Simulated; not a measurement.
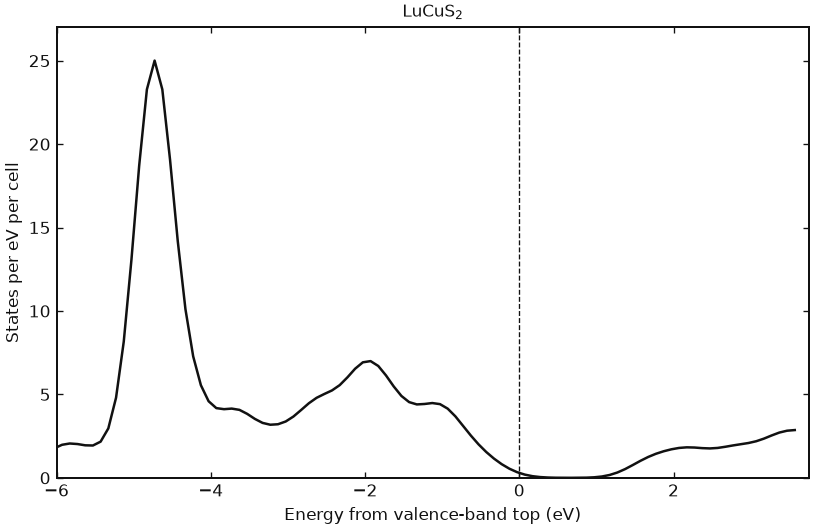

Density of states of LuCuS2, space group P3m1 (No. 156), 4 atoms in the cell, relaxed with r2SCAN (a = 3.839 Å, c = 6.069 Å (hexagonal axes)). PBE, built-in PAW set, no spin polarisation, no spin-orbit coupling, 12×12×4 k mesh, 420 eV cutoff, Fermi-Dirac smearing of 0.02 eV. Energies are counted from the top of the valence band. The DOS curve is built from the levels of the k mesh with Gaussians 0.55 eV wide, which also blur the band edges; ripples of that width can come from the mesh.

There is a gap; over the k points computed it is 1.35 eV (indirect; the smallest direct gap on the k mesh is 1.82 eV). Within the window shown, the tallest peak of the filled states lies 4.7 eV under the valence-band top, at about 25 states per eV and cell.

Spin-orbit coupling is left out, which matters for Lu. LDA, GGA and most meta-GGA functionals understate gaps. Semilocal functionals put the filled 4f levels of Lu too high. The cell comes from a database of computed structures, and whether it is the stable form of this composition wasn't checked.

Run time: the PBE band structure behind this (4 atoms in its input) took 10 s of wall time on 2 threads of Intel Xeon Platinum 8488C (Sapphire Rapids). Launch command: `dft run input.yaml --threads 2 --pin off --max-ram 2211MiB --backend cpu --events-out ev --progress --plain --runs-dir out`. The host was shared with other jobs. The program was a development build.
